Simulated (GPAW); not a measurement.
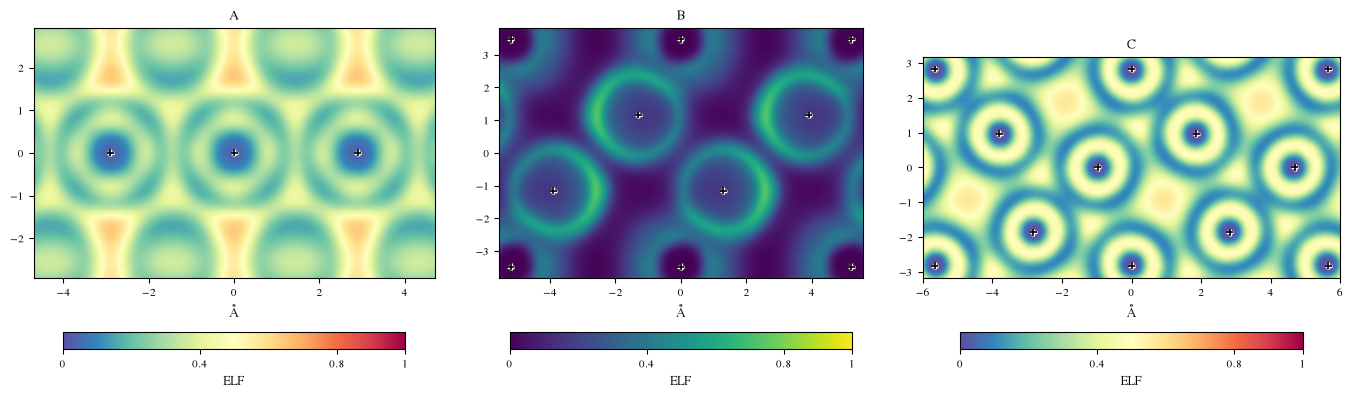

The electron localisation function of 3 systems, each on a plane through atoms (crosses mark nuclei in the plane).

All numbers below come from Kohn-Sham DFT of a periodic cell, PBEsol, PAW data sets made by gpaw-setup for the functional in GPAW 26.7.0.

System 1: Ta, the (100) plane of the conventional cell. Space group P6₃/mmc; a cell that goes back to a database of computed crystals (as listed there, or changed since), not necessarily the ambient phase; computed pressure about −7 GPa in this cell.

```
CELL_PARAMETERS angstrom
2.90037 0.00000 0.00000
-1.45019 2.51180 0.00000
0.00000 0.00000 5.16627
ATOMIC_POSITIONS crystal
Ta 0.33333 0.66667 0.25000
Ta 0.66667 0.33333 0.75000
```

System 2: Ti$_{2}$B, the (001) plane of the conventional cell. Space group I4/mcm; a cell that goes back to a database of computed crystals (as listed there, or changed since), not necessarily the ambient phase; computed pressure about −4 GPa in this cell.

```cif
data_structure
_symmetry_space_group_name_H-M 'P 1'
_symmetry_Int_Tables_number 1
_cell_length_a 5.6581
_cell_length_b 5.6581
_cell_length_c 4.7365
_cell_angle_alpha 90.000
_cell_angle_beta 90.000
_cell_angle_gamma 90.000
_cell_volume 151.64
loop_
_atom_site_label
_atom_site_type_symbol
_atom_site_fract_x
_atom_site_fract_y
_atom_site_fract_z
_atom_site_occupancy
Ti1 Ti 0.33560 0.16440 0.00000 1
Ti2 Ti 0.83560 0.66440 0.50000 1
Ti3 Ti 0.16440 0.33560 0.50000 1
Ti4 Ti 0.66440 0.83560 0.00000 1
Ti5 Ti 0.83560 0.33560 0.00000 1
Ti6 Ti 0.33560 0.83560 0.50000 1
Ti7 Ti 0.16440 0.66440 0.00000 1
Ti8 Ti 0.66440 0.16440 0.50000 1
B1 B 0.00000 0.00000 0.25000 1
B2 B 0.50000 0.50000 0.75000 1
B3 B 0.00000 0.00000 0.75000 1
B4 B 0.50000 0.50000 0.25000 1
```

System 3: Te$_{2}$Pt, the (110) plane of the conventional cell. Space group P-3m1; not relaxed (largest force 0.7 eV/Å); computed pressure about 3 GPa in this cell.

```
Pt Te
1.0
     4.01000    0.00000    0.00000
    -2.00500    3.47276    0.00000
     0.00000    0.00000    5.20100
Pt Te
1 2
Cartesian
  0.0000 0.0000 0.0000
  2.0050 1.1576 3.9007
  0.0000 2.3152 1.3002
```

Q: Match each panel to its system.

A: Panel A is system 1, Ta: the plane holds Ta. Ta–Ta (2.90 Å): the ELF is about 0.30 at the midpoint; no localised pair shows between them. Panel B is system 3, Te$_{2}$Pt: the plane holds Pt and Te. Te–Pt (2.66 Å): the ELF is about 0.50 at the midpoint. Panel C is system 2, Ti$_{2}$B: the plane holds Ti. Ti–Ti (2.63 Å): the ELF is about 0.10 at the midpoint (no localised pair shows between them).

Time and hardware: 3 timed runs behind this (PBEsol single point; inputs of 2 to 6 atoms) needed 49 s to 3.4 min of wall time each, on one thread of Arm Neoverse V1 or Intel Xeon at 2.5 GHz (Skylake/Cascade Lake). The hosts were shared with other jobs.
